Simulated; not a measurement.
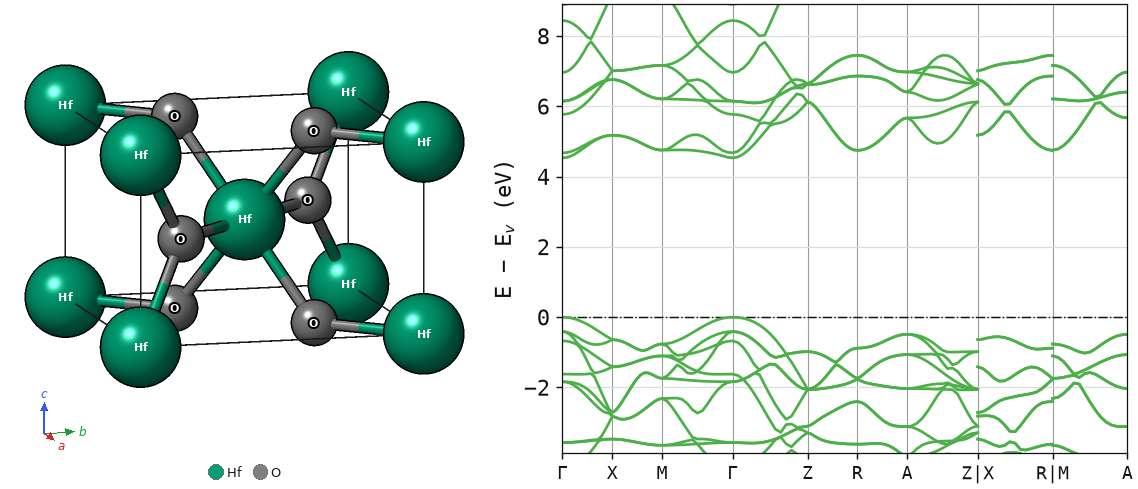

Band structure, beside the structure. Energies are counted from the top of the valence band.

Calculation on HfO₂, space group P4_2/mnm, 6 atoms in the cell; a = 4.84 Å, b = 4.84 Å, c = 3.22 Å, α = 90.00°, β = 90.00°, γ = 90.00°.

DFT r2SCAN, scalar-relativistic, plane waves, PAW, no spin polarisation, 6×6×8 k mesh.

### Is there a gap? Give its size, its kind and where the band edges lie.

An insulator. The gap along this path is 4.53 eV and direct: both edges lie at Γ.

### What are the direct gaps at Z, R and Γ?

The direct gaps are 7.11 eV at Z, 5.63 eV at R and 4.53 eV at Γ.

### How many bands meet at the valence-band top?

The top valence level at Γ is a single band, not degenerate (spin aside).

Spin-orbit coupling is left out, which matters for Hf.

Run time: the r2SCAN single point behind this (6 atoms in its input) took 60 s on one thread of Intel Xeon 6975P-C (Granite Rapids), with a peak memory of 0.75 GiB. The host was shared, and the program was a development build.
